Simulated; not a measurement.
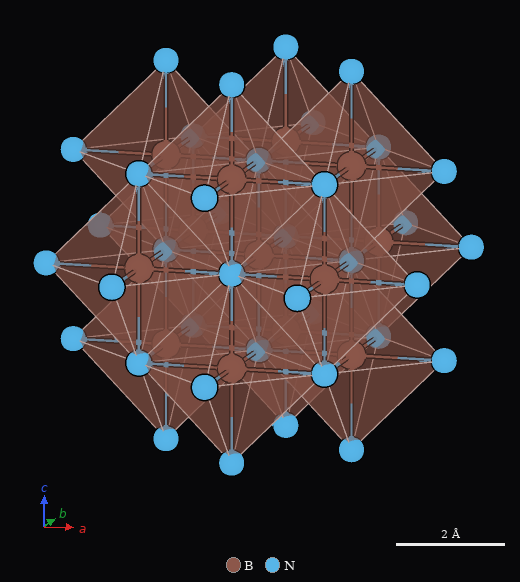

The starting point is a symmetric starting cell of BN (made from another compound by putting B in place of Al). Style: polyhedral. Shown: the conventional cell (4 times the calculation's cell), slightly off an axis. Lengths and directions refer to the drawn axes.

Level of theory: DFT PBE, scalar-relativistic, plane waves, PAW. (plane-wave cutoff 420 eV; k-point mesh 16 × 16 × 16; occupations gaussian; smearing width 0.02 eV; no spin polarisation)

The variant: All lengths are scaled by +1.0 % (volume +3.1 %), the atoms keeping their fractional coordinates. No relaxation follows. The starting cell wasn't computed here and needn't be at equilibrium, so the pressure needn't be due to the change alone.

**Predict the response.**

The pressure is −33.9 GPa (not all of it need come from the change, since the unchanged cell can be under pressure at this level too). All forces vanish by symmetry. Among the bonded contacts that change: B–N 1.799 → 1.818 Å. The space group stays Fm-3m (No. 225).

The PBE single point behind this (2 atoms in its input) took 4.3 s (wall time) on one thread (processor not recorded). Command: `dft run input.yaml --threads 1 --pin off --max-ram 1331MiB --backend cpu --events-out ev --progress --plain --runs-dir out`. The program was a development build.
